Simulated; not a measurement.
# Ga2SeS: single-point calculation

- system: Ga2SeS (8 atoms in the cell)
- method: DFT, PBEsol, plane waves, PAW, spin-polarised

The structure derives from a Materials Project entry. Some settings of this run were made unusual or wrong on purpose. Figures and captions count atoms from 1; the log counts them from 0 in places.

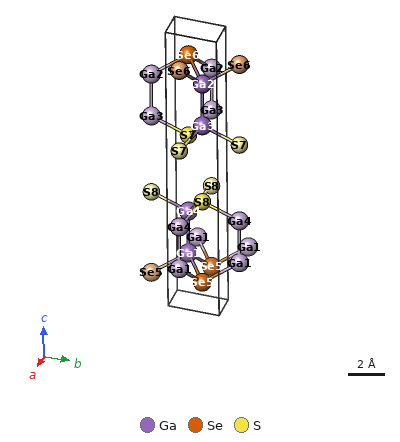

**Figure 1.** The structure (ball-and-stick view of the cell of the calculation, set on other vectors, seen at an oblique angle; neighbours outside the cell are drawn fainter; atoms are numbered from 1 in the order of the input). Near neighbours in the crystal (not all of them lie inside the picture): Ga has 1 Ga at 2.43 Å and 3 Se at 2.44 Å; Ga has 1 Ga at 2.43 Å and 3 S at 2.36 Å; Se has 3 Ga at 2.44 Å; S has 3 Ga at 2.36 Å.

**Outcome**

| quantity | value |
| --- | --- |
| outcome | converged |
| space group (tolerance 0.01 Å) | P-1 (2) |
| electrons treated | 96 |
| free energy | −27595.7663 eV |
| Fermi energy | 7.065 eV |
| gap on the k-point mesh | 1.40 eV |
| net moment of the cell | 0.00 μB |
| integrated absolute moment | 0.00 μB |
| pressure | 0.09 GPa |
| largest force (length of the vector) | 0.060 eV/Å |
| hardware | 2 threads of Arm Neoverse V1, 24 GiB of memory available, shared host |
| wall time | 83 s (CPU time 2.7 min) |
| peak memory | 1.2 GiB |

**Notes**

The input was spoiled on purpose: a spin that needn't suit the system (`magnetization`). It hardly changed the energy here: the run converged to that of the sound run within 1 meV per atom. Warnings of the run: starting moments were lost or changed.

**The input**
```yaml
crystal:
  lattice:
    - [-3.6578411923, 0.0, 0.0]
    - [-1.8289205962, -3.1677833955, 0.0]
    - [-1.0973523577, 0.0, 16.2097551096]
  atoms:
    - { symbol: Ga, position: [0.0876912315, 0.3333333333, 0.818807006] }
    - { symbol: Ga, position: [0.6123087685, 0.6666666667, 0.181192994] }
    - { symbol: Ga, position: [0.5672549534, 0.6666666667, 0.3313723775] }
    - { symbol: Ga, position: [0.1327450466, 0.3333333333, 0.6686276225] }
    - { symbol: Se, position: [0.3985725194, 0.6666666667, 0.8936471576] }
    - { symbol: Se, position: [0.3014274806, 0.3333333333, 0.1063528424] }
    - { symbol: S, position: [0.2146082938, 0.3333333333, 0.3957501319] }
    - { symbol: S, position: [0.4853917062, 0.6666666667, 0.6042498681] }
basis:
  ecutwfc: 420
kpoints:
  mp_grid: { grid: [8, 8, 2] }
hamiltonian:
  xc: pbesol
scf:
  occupations: { method: gaussian, width: 0.05 }
  max_iter: 50
output:
  forces: true
  eigenvalues: true
  stress: true
magnetization:
  spin_polarized: true
  initial_magnetization: 15
```

Launch command:
```bash
dft run input.yaml --threads 2 --pin off --max-ram 5120MiB --backend cpu --events-out ev --progress --plain --runs-dir out
```

**What the program printed**
```
Engine: dft, aarch64-unknown-linux-gnu
Pseudopotentials: kind: paw
Pseudopotential: Ga, paw, valence charge 13, recommended cutoff 420 eV (normal), Ga.paw
Pseudopotential: Se, paw, valence charge 16, recommended cutoff 420 eV (normal), Se.paw
Pseudopotential: S, paw, valence charge 6, recommended cutoff 420 eV (normal), S.paw
Functional definition: PBEsol
  exchange = pbesol_x
  correlation = pbesol_c
Crystal: 8 atoms, lattice volume = 187.826 Å³
Basis set: ecut = 420 eV, 3625 PW (Γ), exchange–correlation on 50×50×240 points (8 copies of the dense FFT grid, shifted against one another)
Bands: 67, of which v1, the nominal top of the filled ones, is band 48 counted from 1 (47 counted from 0)
Symmetry: 2 space group operations
Space group: P-1 (ITA 2), of the structure as read, at distance tolerance 5.7e-5 Å
Magnetic group: BNS 2.4 (UNI 4), of the structure as read, at distance tolerance 5.7e-5 Å
k-points: 68 of 128
Non-local potential: Ga, projectors of the file, l = 0: 2, l = 1: 2, l = 2: 3, l = 3: 1
Non-local potential: Se, projectors of the file, l = 0: 2, l = 1: 2, l = 2: 3, l = 3: 1
Non-local potential: S, projectors of the file, l = 0: 2, l = 1: 2, l = 2: 2
PAW form: soft (Blöchl's): semilocal exchange-correlation on the pseudo side does not see the compensation charge
PAW frozen core: Ga, regenerated for the run's functional, and the local potential with it (the file was generated under x = pbe(κ = 0.804, μ = 0.2195149727645171), c = pbe(β = 0.06672455060314922))
PAW frozen core: Se, regenerated for the run's functional, and the local potential with it (the file was generated under x = pbe(κ = 0.804, μ = 0.2195149727645171), c = pbe(β = 0.06672455060314922))
PAW frozen core: S, regenerated for the run's functional, and the local potential with it (the file was generated under x = pbe(κ = 0.804, μ = 0.2195149727645171), c = pbe(β = 0.06672455060314922))
PAW one-centre angular grid: Ga, 590 points (default); XC on 64 Gauss nodes
PAW one-centre angular grid: Se, 590 points (default); XC on 64 Gauss nodes
PAW one-centre angular grid: S, 110 points (default); XC on 64 Gauss nodes
Initial density: superposition of atomic densities (chi_scale 0.1, normalization cell, long waves 39 % of neutral atoms (reshape's long-wave potential 1.39 eV rms, cloud 2.27 Å wide))
Starting moments: Σ|m| = 15 μB on 8 of 8 sites
Initial wavefunctions: pseudopotential atomic-orbital guess
Functional: x = pbesol(κ = 0.804, μ = 0.12345679012345678), c = pbesol(β = 0.046)
SCF iter   1: F=—  HF=-27560.520802 eV  |F-HF|=—  |Δ(HF+E_count)|=         —  Δρ=1.53e-1 (↑1.50e-1 ↓1.53e-1)  dr2=7.68e1  dr2_m=3.81e1  M=15.000 μB ∫|m|=15.096 μB  β_m=1.00  ethr=3.10e-3  ⟨swp⟩=6.4  Hψ=37245  notcnv=0  defer=98
preconditioner: auto → Kerker (q_TF=auto, 2.440 Å⁻¹)  [metal: Δε(μ)=0.008 eV  Ē_g=16.220 eV  σ=0.050 eV  W_gap=0.09  n_scr=54 (ndim 8)  ℏωp=23.6 eV  f_vac=0.064  D(μ)=8.07/eV (n_scr^D=76)]
spin=Collinear: Kerker preconditioning applied to the charge; magnetization (m = ρ↑ − ρ↓) channel mixes plain (no charge-response kernel on spin).
SCF iter   2: F=—  HF=-27579.450622 eV  |F-HF|=—  |Δ(HF+E_count)|=         —  Δρ=5.53e-2 (↑5.02e-2 ↓5.53e-2)  dr2=4.33e0  dr2_m=4.35e0  M=0.090 μB ∫|m|=0.898 μB  β_m=0.30  ethr=3.10e-3  ⟨swp⟩=2.9  Hψ=16425  notcnv=0  defer=911
Mixer restart at iter 2: flushing history
SCF iter   3: F=—  HF=-27588.053509 eV  |F-HF|=—  |Δ(HF+E_count)|=    8.60e0  Δρ=3.98e-2 (↑3.56e-2 ↓3.98e-2)  dr2=3.33e0  dr2_m=2.18e0  M=0.000 μB ∫|m|=0.636 μB  β_m=0.30  ethr=3.10e-3  ⟨swp⟩=2.0  Hψ=11123  notcnv=0  defer=945
SCF iter   4: F=—  HF=-27591.841665 eV  |F-HF|=—  |Δ(HF+E_count)|=    3.79e0  Δρ=2.55e-2 (↑2.55e-2 ↓2.49e-2)  dr2=1.06e0  dr2_m=1.05e0  M=0.000 μB ∫|m|=0.482 μB  β_m=0.30  ethr=3.10e-3  ⟨swp⟩=2.6  Hψ=11981  notcnv=0  defer=992
SCF iter   5: F=—  HF=-27593.835156 eV  |F-HF|=—  |Δ(HF+E_count)|=    1.99e0  Δρ=1.82e-2 (↑1.82e-2 ↓1.78e-2)  dr2=8.41e-1  dr2_m=5.25e-1  M=0.000 μB ∫|m|=0.362 μB  β_m=0.30  ethr=1.10e-3  ⟨swp⟩=2.0  Hψ=11345  notcnv=0  defer=1039
SCF iter   6: F=—  HF=-27594.867141 eV  |F-HF|=—  |Δ(HF+E_count)|=    1.03e0  Δρ=1.29e-2 (↑1.20e-2 ↓1.29e-2)  dr2=2.68e-1  dr2_m=2.61e-1  M=0.000 μB ∫|m|=0.267 μB  β_m=0.30  ethr=8.76e-4  ⟨swp⟩=2.2  Hψ=9347  notcnv=0  defer=1094
Mixer restart at iter 6: flushing history
spin-set hold released at iteration 6 (site moments contracting): the magnetisation degrees of freedom join the quasi-Newton model from the next iteration; the mixer history was flushed
SCF iter   7: F=—  HF=-27595.330617 eV  |F-HF|=—  |Δ(HF+E_count)|=   4.63e-1  Δρ=9.12e-3 (↑8.56e-3 ↓9.12e-3)  dr2=2.38e-1  dr2_m=1.31e-1  M=0.000 μB ∫|m|=0.206 μB  β_m=0.65  ethr=2.79e-4  ⟨swp⟩=2.0  Hψ=10291  notcnv=0  defer=1192
SCF iter   8: F=—  HF=-27595.783818 eV  |F-HF|=—  |Δ(HF+E_count)|=   4.53e-1  Δρ=9.50e-4 (↑9.23e-4 ↓9.50e-4)  dr2=1.54e-1  dr2_m=4.41e-4  M=0.000 μB ∫|m|=0.034 μB  β_m=0.68  ethr=2.48e-4  ⟨swp⟩=2.0  Hψ=11742  notcnv=0  defer=1193
SCF iter   9: F=—  HF=-27595.780431 eV  |F-HF|=—  |Δ(HF+E_count)|=   3.39e-3  Δρ=7.77e-4 (↑7.05e-4 ↓7.77e-4)  dr2=1.15e-1  dr2_m=6.19e-5  M=0.000 μB ∫|m|=0.013 μB  β_m=0.68  ethr=1.60e-4  ⟨swp⟩=1.1  Hψ=9165  notcnv=0  defer=1189
SCF iter  10: F=—  HF=-27595.770619 eV  |F-HF|=—  |Δ(HF+E_count)|=   9.81e-3  Δρ=6.51e-4 (↑6.51e-4 ↓6.29e-4)  dr2=3.46e-2  dr2_m=3.36e-4  M=0.000 μB ∫|m|=0.026 μB  β_m=0.65  ethr=1.20e-4  ⟨swp⟩=2.2  Hψ=9978  notcnv=0  defer=1189
SCF iter  11: F=—  HF=-27595.765203 eV  |F-HF|=—  |Δ(HF+E_count)|=   5.42e-3  Δρ=6.07e-4 (↑5.72e-4 ↓6.07e-4)  dr2=2.65e-3  dr2_m=5.15e-4  M=0.000 μB ∫|m|=0.035 μB  β_m=0.82  ethr=3.61e-5  ⟨swp⟩=2.4  Hψ=12415  notcnv=0  defer=1191
SCF iter  12: F=—  HF=-27595.766191 eV  |F-HF|=—  |Δ(HF+E_count)|=   9.87e-4  Δρ=1.53e-4 (↑1.37e-4 ↓1.53e-4)  dr2=4.51e-4  dr2_m=9.61e-6  M=0.000 μB ∫|m|=0.005 μB  β_m=0.74  ethr=2.76e-6  ⟨swp⟩=2.3  Hψ=13317  notcnv=0  defer=1191
SCF iter  13: F=—  HF=-27595.766236 eV  |F-HF|=—  |Δ(HF+E_count)|=   4.53e-5  Δρ=8.39e-5 (↑8.39e-5 ↓7.49e-5)  dr2=3.24e-4  dr2_m=1.96e-6  M=0.000 μB ∫|m|=0.001 μB  β_m=0.87  ethr=4.70e-7  ⟨swp⟩=2.0  Hψ=14465  notcnv=0  defer=1193
SCF iter  14: F=—  HF=-27595.766302 eV  |F-HF|=—  |Δ(HF+E_count)|=   6.55e-5  Δρ=5.06e-5 (↑4.98e-5 ↓5.06e-5)  dr2=9.66e-5  dr2_m=2.74e-7  M=0.000 μB ∫|m|=0.001 μB  β_m=0.78  ethr=3.38e-7  ⟨swp⟩=2.0  Hψ=12434  notcnv=0  defer=1193
SCF iter  15: F=—  HF=-27595.766330 eV  |F-HF|=—  |Δ(HF+E_count)|=   2.84e-5  Δρ=3.56e-5 (↑3.56e-5 ↓3.08e-5)  dr2=2.57e-5  dr2_m=3.09e-7  M=0.000 μB ∫|m|=0.001 μB  β_m=0.69  ethr=1.01e-7  ⟨swp⟩=2.0  Hψ=13582  notcnv=0  defer=1200
SCF iter  16: F=—  HF=-27595.766324 eV  |F-HF|=—  |Δ(HF+E_count)|=   6.29e-6  Δρ=1.36e-5 (↑1.36e-5 ↓1.25e-5)  dr2=4.05e-6  dr2_m=6.59e-8  M=0.000 μB ∫|m|=0.000 μB  β_m=0.85  ethr=2.67e-8  ⟨swp⟩=2.0  Hψ=13078  notcnv=0  defer=1200
SCF iter  17: F=—  HF=-27595.766324 eV  |F-HF|=—  |Δ(HF+E_count)|=   1.87e-7  Δρ=4.83e-6 (↑4.83e-6 ↓4.54e-6)  dr2=2.22e-7  dr2_m=1.48e-8  M=0.000 μB ∫|m|=0.000 μB  β_m=0.92  ethr=4.22e-9  ⟨swp⟩=2.0  Hψ=9502  notcnv=0  defer=1200
SCF iter  18: F=—  HF=-27595.766324 eV  |F-HF|=—  |Δ(HF+E_count)|=   1.39e-7  Δρ=1.83e-6 (↑1.62e-6 ↓1.83e-6)  dr2=2.97e-8  dr2_m=6.69e-10  M=0.000 μB ∫|m|=0.000 μB  β_m=0.84  ethr=1.04e-10  ⟨swp⟩=11.2  Hψ=45508  notcnv=0
SCF iter  19: F=—  HF=-27595.766324 eV  |F-HF|=—  |Δ(HF+E_count)|=   6.17e-9  Δρ=1.03e-6 (↑8.05e-7 ↓1.03e-6)  dr2=1.37e-8  dr2_m=1.56e-10  M=0.000 μB ∫|m|=0.000 μB  β_m=0.75  ethr=3.09e-11  ⟨swp⟩=4.0  Hψ=26675  notcnv=0
SCF iter  20: F=-27595.766324 eV  HF=-27595.766324 eV  |F-HF|=4.31e-9  |Δ(HF+E_count)|=   2.13e-9  Δρ=3.35e-7 (↑3.21e-7 ↓3.35e-7)  dr2=5.54e-9  dr2_m=2.18e-11  M=0.000 μB ∫|m|=0.000 μB  ethr=1.42e-11  ⟨swp⟩=3.0  Hψ=21097  notcnv=0
SCF 1 converged in 20 iterations: F = -27595.766324 eV  dr2 = 5.54e-9
  greatest PAW one-centre occupation: 1.000 electrons in one spin orbital (limit 2), on the Se atom at site 5 (counted from 0), in its partial waves of l = 2
```

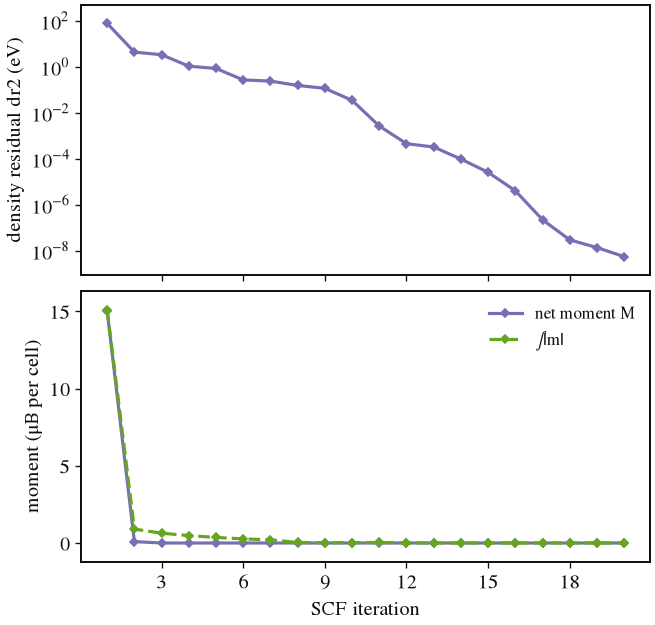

**Figure 2.** Convergence of the self-consistent field: density residual dr2 and magnetic moment against the SCF iteration. The residual falls at every step. The net moment goes from 15.0 to 0.0 μB per cell, and ∫|m| falls to zero.

```
WARN: the starting moments were not kept: the SCF closed with an absolute magnetisation of 8.4e-6 μB, where they sum to 15 μB in size (8 sites). That is at most 0.1 of that sum. Measured as dr2_m measures the in/out step, that magnetisation stands 3.6e-12 eV from none, at or under the dr2_threshold of 1.0e-7 eV: it is no larger than a step whose dr2_m would equal this threshold. The system may hold no moment; this SCF shows only that its start led to no more than that. To try another start: raise the starting moments (crystal.atoms[].spin, magnetization.per_species, magnetization.initial_magnetization, or on a non-collinear deck that types none of these the spinor_matrix: blocks that start its atoms; where the total moment is fixed, keep their sum and leave initial_magnetization as it is; typed ones take the place of any that the run laid by itself, positive ones on a crystal's lanthanoids without a Hubbard term where scf.initial_density.shell_occupations: [] is typed) or, if the notice of its spin-set hold's release reads "site moments contracting" or "site moments show no strong build", lengthen the hold (scf.mixing.spin_hold: { on: { confirm: 4 } }). Each may lead to a state that holds a moment. A second SCF, from the converged charge density, with the starting moments and any scf.initial_density.shell_occupations laid on it anew, would have followed, and was not run: the deck does not ask for one (magnetization.retry_lost_moments is false, the default). To let it run, set magnetization.retry_lost_moments: true and run the deck again, where that key's refused combinations let it; where memory then withholds it, that run's warning says so.
SCF converged after 20 iterations
Magnetization: 0.0000 μB (48.0000 up, 48.0000 down)
Absolute magnetization: 0.0000 μB (∫|ρ↑−ρ↓|, with the PAW one-centre terms)
Spin contamination: 0.0000 ħ² per cell (⟨S²⟩ above its minimum at these occupations)
Per-site moments (μB) at R_I (Å): [(1.6969997874612762e-8, 1.0041780494813533), (1.6969998093695107e-8, 1.0041780494813524), (3.7861124674993665e-7, 0.9716915111527671), (3.786112465826028e-7, 0.9716915111527665), (-1.5482381864392746e-7, 1.0046423744402717), (-1.5482381902257583e-7, 1.004642374440272), (-1.1921387148341354e-6, 0.9716915111527671), (-1.1921387146097032e-6, 0.9716915111527665)]
Free energy (F): -27595.766324 eV
Harris-Foulkes:  -27595.766324 eV  (|F-HF|=4.31e-9)
Internal energy: -27595.766324 eV  (E = F + TS)
E sigma→0 (E₀):  -27595.766324 eV
Fermi energy:    7.064757 eV
--- Per-component energies (eV) ---
  E_band       = -1128.643113
  E_kinetic    = 912.516549
  E_local      = -17227.632170  (includes V_loc(G=0)·N_el)
  E_nonlocal   = 576.042465
  E_hartree    = 8215.812850
  E_xc         = -672.193094
  E_vxc        = -602.199012  (∫ρ·V_xc dr)
  E_paw        = -12701.796820  (= ΣΔE_a)
  E_vpaw       = -1218.989694  (= ΣTr[D̂ρ^β])
  E_aug_tail   = -0.001608  (compensation charges beyond the density's cutoff)
  E_ewald      = -6704.107207
  E_core_change = 5.592711  (= ΣΔE_core)
  E_smearing   = -0.000000  (= −TS)
  E_closure    = -0.000000  (closes the sum)
  Σ components = -27595.766324   (vs F -27595.766324, Δ=0.00e0)
--- Forces (eV/Å), atoms counted from 1 ---
  atom   1  Ga    -0.00297659     0.00451588    -0.01373407
  atom   2  Ga     0.00297659    -0.00451588     0.01373407
  atom   3  Ga     0.00168324     0.00339649     0.00034608
  atom   4  Ga    -0.00168324    -0.00339649    -0.00034608
  atom   5  Se    -0.02128398    -0.03228372    -0.04553663
  atom   6  Se     0.02128398     0.03228372     0.04553663
  atom   7  S      0.00071065     0.00146916     0.00091886
  atom   8  S     -0.00071065    -0.00146916    -0.00091886
  max |Σ_I F_I| component: 0.00e0 eV/Å
--- Stress (GPa, compression-positive) ---
        0.020591       0.039482       0.100766
        0.039482       0.050328       0.119718
        0.100766       0.119718       0.192213
  P = ⅓ Tr σ = 0.0877 GPa (0.877 kbar)
--- Band table (eV; the first three rows and the last of 136) ---
  k-point 0 ↑: bands = ["-41.0496", "-41.0496", "-41.0493", "-41.0493", "-41.0231", "-41.0230", "-41.0228", "-41.0228", "-41.0127", "-41.0125", "-8.5801", "-8.5784", "-8.4770", "-8.4769", "-8.4768", "-8.4767", "-8.3916", "-8.3915", "-8.3915", "-8.3915", "-8.2739", "-8.2738", "-8.2736", "-8.2736", "-8.2126", "-8.2014", "-8.1472", "-8.1472", "-8.1466", "-8.1466", "-7.7431", "-7.6127", "-7.4254", "-7.2972", "-0.5387", "-0.2124", "1.9117", "2.8391", "4.6353", "4.6356", "4.6982", "4.6984", "5.0215", "5.6073", "5.6163", "5.6752", "5.6834", "6.3623", "7.7672", "8.3895", "9.1532", "9.2275", "10.7869", "10.8018", "10.8373", "10.8533", "12.1266", "12.1638", "12.1919", "12.2204", "12.6374", "13.0396", "13.8221", "14.9793", "15.2988", "15.7745", "15.8109"]
  k-point 1 ↑: bands = ["-41.0496", "-41.0496", "-41.0493", "-41.0493", "-41.0231", "-41.0230", "-41.0228", "-41.0228", "-41.0127", "-41.0125", "-8.5800", "-8.5785", "-8.4770", "-8.4769", "-8.4768", "-8.4767", "-8.3916", "-8.3916", "-8.3915", "-8.3915", "-8.2739", "-8.2738", "-8.2736", "-8.2736", "-8.2083", "-8.2061", "-8.1472", "-8.1472", "-8.1466", "-8.1466", "-7.7190", "-7.6565", "-7.3728", "-7.3297", "-0.4194", "-0.3638", "2.2975", "2.3801", "4.6354", "4.6355", "4.6982", "4.6984", "5.5855", "5.6152", "5.6510", "5.6573", "5.6763", "5.7331", "8.0929", "8.2608", "9.0783", "9.2637", "10.7892", "10.8037", "10.8346", "10.8510", "12.1385", "12.1683", "12.1802", "12.2162", "12.6087", "12.9443", "14.2297", "14.5057", "15.5660", "15.7242", "15.8232"]
  k-point 2 ↑: bands = ["-41.0496", "-41.0496", "-41.0492", "-41.0492", "-41.0232", "-41.0231", "-41.0228", "-41.0228", "-41.0126", "-41.0124", "-8.5993", "-8.5959", "-8.5018", "-8.5003", "-8.4704", "-8.4703", "-8.4072", "-8.4050", "-8.3902", "-8.3902", "-8.3449", "-8.3373", "-8.2659", "-8.2659", "-8.1901", "-8.1872", "-8.1481", "-8.1481", "-8.1238", "-8.1232", "-7.5275", "-7.4056", "-7.2524", "-7.1263", "-0.4175", "-0.1324", "1.9902", "2.6488", "3.6493", "3.8743", "4.3426", "4.4104", "4.4855", "4.6402", "5.3212", "5.3653", "5.4053", "6.2899", "8.6423", "9.0194", "9.6783", "9.7629", "10.4755", "10.6086", "11.0908", "11.1211", "11.5765", "11.7877", "12.6213", "12.6610", "12.9481", "13.1094", "13.6000", "14.4902", "14.5414", "15.4749", "15.6593"]
  k-point 67 ↓: bands = ["-41.0493", "-41.0493", "-41.0485", "-41.0485", "-41.0234", "-41.0234", "-41.0229", "-41.0228", "-41.0121", "-41.0119", "-8.7292", "-8.7267", "-8.5392", "-8.5336", "-8.5072", "-8.5068", "-8.4467", "-8.4466", "-8.4037", "-8.4036", "-8.3669", "-8.3669", "-8.2209", "-8.2209", "-8.2011", "-8.2005", "-8.1514", "-8.1514", "-8.0441", "-8.0439", "-6.0730", "-6.0125", "-5.9461", "-5.8862", "-1.1005", "-1.0693", "-0.2001", "-0.1704", "2.5585", "2.6963", "3.4137", "3.5083", "3.7068", "4.0105", "4.2101", "4.2796", "4.4420", "4.6210", "7.9105", "8.0047", "8.2867", "8.5873", "9.7680", "10.3634", "10.5490", "10.5872", "11.4092", "11.4464", "13.1727", "13.7131", "13.9987", "14.1166", "14.6049", "14.6992", "15.7087", "15.8026", "15.9219"]
```
